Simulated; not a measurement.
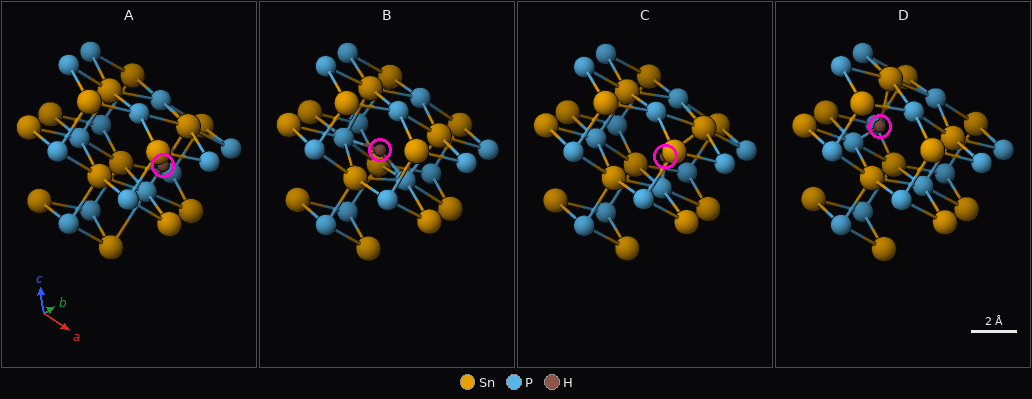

4 geometries from a converged minimum-energy path of a defect cell of composition Sn8P8H (17 atoms in the cell), shuffled. Style: ball-and-stick. Shown: the atoms within 4.9 Å of the middle of the path, slightly off an axis. The moving atom is ringed, with any periodic copies. Bonds to atoms that aren't drawn are left out.

Theory: DFT PBE, scalar-relativistic, plane waves, PAW. Settings: plane-wave cutoff 420 eV; k-point mesh 4 × 4 × 4; Gaussian smearing 0.1 eV; 5 movable images; climbing image.

**Which frame is the top of the path?**

B. In order along the path, whose images run from 0 to 6: A (image 0, 0.00 eV), C (image 1, +0.19 eV), B (image 3, +0.72 eV), D (image 5, +0.19 eV). The H atom travels furthest, 3.87 Å from end to end, along −a, on a path that bends up to 0.50 Å away from the straight line. At the highest image its nearest neighbour (P) is 1.77 Å away, against 1.46 Å at the start, and the surrounding atoms stand up to 0.40 Å off the mean of their end positions. Breaking: H–P (1.46 → 4.04 Å). Forming: H–P (4.04 → 1.46 Å).

Limits of the set-up: the periodic images lie only 7.7 Å apart, so the values are limited by the cell's size.

Run time: the PBE path search behind this (17 atoms in its input) took 18 min of wall time on 4 threads of Intel Xeon Platinum 8488C (Sapphire Rapids), with a peak memory of 5 GiB. Launch command: `dft run input.yaml --threads 4 --pin off --max-ram 8192MiB --backend cpu --events-out ev --progress --plain --runs-dir out`. The host was shared, and the program was a development build.
